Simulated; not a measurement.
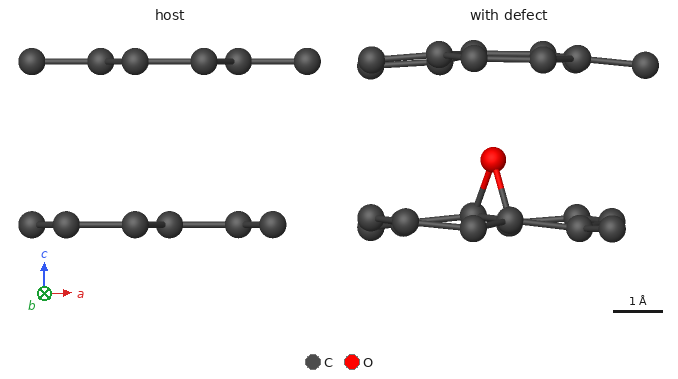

Left: perfect C. Right: the same region with one point defect, after relaxing the atoms in a supercell of 18 sites. The picture is a ball-and-stick view of the atoms within 3.9 Å of one point, in a slice 5.0 Å thick across the line of sight, seen along the b axis.

Computed with DFT PBE+D3(BJ), scalar-relativistic, plane waves, PAW. Settings: plane-wave cutoff 420 eV; k-point mesh 3 × 3 × 2; occupations gaussian; smearing width 0.01 eV; mesh shifted by (0, 0, 0.5); no spin polarisation. The cell is small and the k-mesh coarse, so the numbers are rough. The axes drawn are those of the host's conventional cell.

**Which defect is it?**

An extra oxygen atom is put between the host's atoms (an interstitial).

The charge state of the cell is 0.

**How does the lattice respond?**

The O atom starts at a place that has, in the undisturbed host, about 7 C at 1.90 to 2.21 Å around it and ends with 2 C at 1.42 to 1.43 Å. Of the host's atoms, a carbon atom moves furthest from its site, by 0.15 Å. The O atom itself moves about 0.83 Å from where it was put, the exact value depending on how a shift of the host is counted. Relaxing the atoms from the host's sites lowers the energy by 3.15 eV. At a tolerance of 0.02 Å the relaxed supercell has space group Cm.

Wall time of the runs, where recorded: PBE+D3(BJ) single point (18 atoms), 1.2 s; PBE+D3(BJ) relaxation (19 atoms), 36 s. They ran on 4 threads of Arm Neoverse V2. Launch command: `dft run input.yaml --threads 4 --pin off --max-ram 10240MiB --backend cpu --events-out ev --progress --plain --runs-dir out`. This isn't a like-for-like benchmark. The machines were shared, so the times are rough. The program was a development build.
